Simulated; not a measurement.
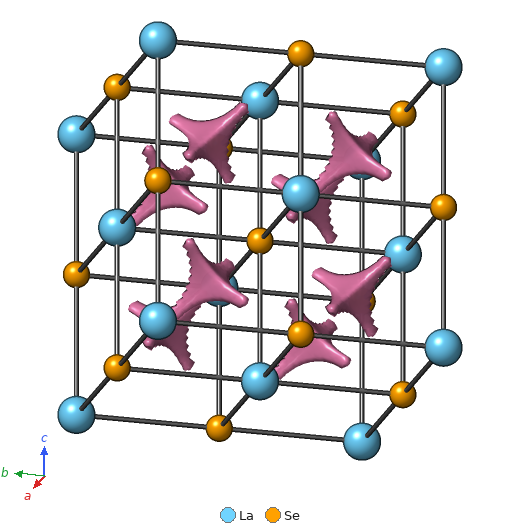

The pink surface encloses the points that the centre of a probe sphere of radius 0.30 Å can occupy in LaSe (Fm-3m, No. 225), computed on a grid of about 0.13 Å (1×1×1 cells shown, view from a free direction; pale faces close the region where the box cuts it).

Hard-sphere model; covalent radii (Cordero): La 2.07 Å, Se 1.20 Å.

The cell is taken from the end point of a relaxation with DFT, r2SCAN, all-electron LAPW, scalar-relativistic.

```
La Se
1.0
     6.10854    0.00000    0.00000
     0.00000    6.10854    0.00000
     0.00000    0.00000    6.10854
La Se
4 4
Direct
  0.00000 0.00000 0.00000
  0.00000 0.50000 0.50000
  0.50000 0.00000 0.50000
  0.50000 0.50000 0.00000
  0.50000 0.00000 0.00000
  0.50000 0.50000 0.50000
  0.00000 0.00000 0.50000
  0.00000 0.50000 0.00000
```

Do these regions connect?

They are isolated pockets that do not connect across cells.

What share of the cell can the probe's centre reach?

About 2 % of the volume (4.5 Å³ of 227.9 Å³).

Give the largest included and the largest free sphere.

The largest sphere that fits anywhere has a diameter of 1.15 Å; the largest that can travel through the crystal, about 0.4 Å.

How does the connectivity change as the probe shrinks?

Below a radius of about 0.21 Å the space forms a three-dimensional network. These are grid estimates, good to about 0.05 Å.

Timing: the run behind this (2 atoms in its input) took 29 s on one thread (processor not recorded). Launch command: `dft run input.yaml --threads 1 --pin off --max-ram 2048MiB --backend cpu --events-out ev --progress --plain --runs-dir out`. The program was a development build.
